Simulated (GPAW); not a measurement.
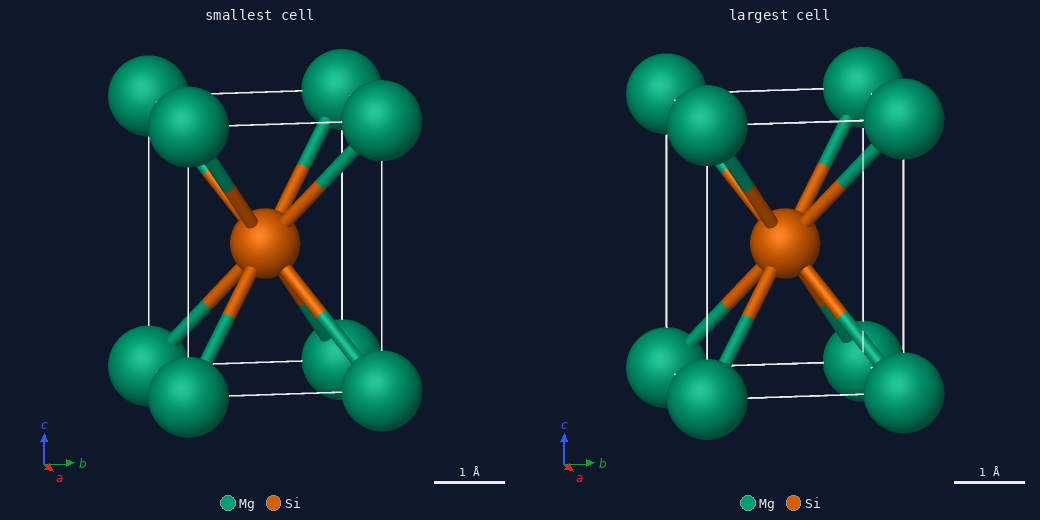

MgSi, CuAu (L1₀) type, space group P4/mmm (No. 123), relaxed (cell and atoms, zero pressure) with five choices of dispersion term on top of PBEsol; the smallest and the largest of the relaxed conventional cells are drawn to one scale (sticks follow a distance rule). The start was a structure listed in the Materials Project. It needn't be the stable form of this composition.

Alike in all runs: GPAW 26.7.0; functional PBEsol; potentials PAW data sets generated in the run's folder for this functional; cutoff 800 eV; k mesh 8 × 8 × 6 on the run's cell of 2 atoms; occupations fermi-dirac, width 0.05 eV; no spin polarisation; no spin-orbit coupling. All runs are metallic.

| level | volume (Å³/atom) | a (Å) | c (Å) |
| --- | --- | --- | --- |
| none | ? | ? | ? |
| D3(BJ)-ATM | 16.28 | 2.864 | 3.971 |
| D3(BJ) | 16.16 | 2.857 | 3.961 |
| D4 | 16.61 | 2.884 | 3.994 |
| D3 | 16.49 | 2.875 | 3.989 |

What does none give?

Volume 16.95 Å³/atom; a 2.905 Å; c 4.015 Å. That is the largest volume of all.

Order the levels by the relaxed volume, smallest first.

D3(BJ) (16.16 Å³/atom), D3(BJ)-ATM (16.28 Å³/atom), D3 (16.49 Å³/atom), D4 (16.61 Å³/atom), none (16.95 Å³/atom). Rows within a few tenths of a per cent can't be told apart.

Caveat: the grids may change between steps; pairwise dispersion terms can overbind metals strongly.

Time and hardware: 5 timed runs behind this (inputs of 2 atoms) took 57 to 76 s of wall time each (median 59 s), on one thread of Arm Neoverse V2. For example: PBEsol+D3 cell relaxation, 57 s; PBEsol+D3(BJ) cell relaxation, 58 s; PBEsol+D4 cell relaxation, 59 s; PBEsol cell relaxation, 76 s. The times give a sense of scale, and aren't a controlled comparison. The hosts were shared, so the times are rough.
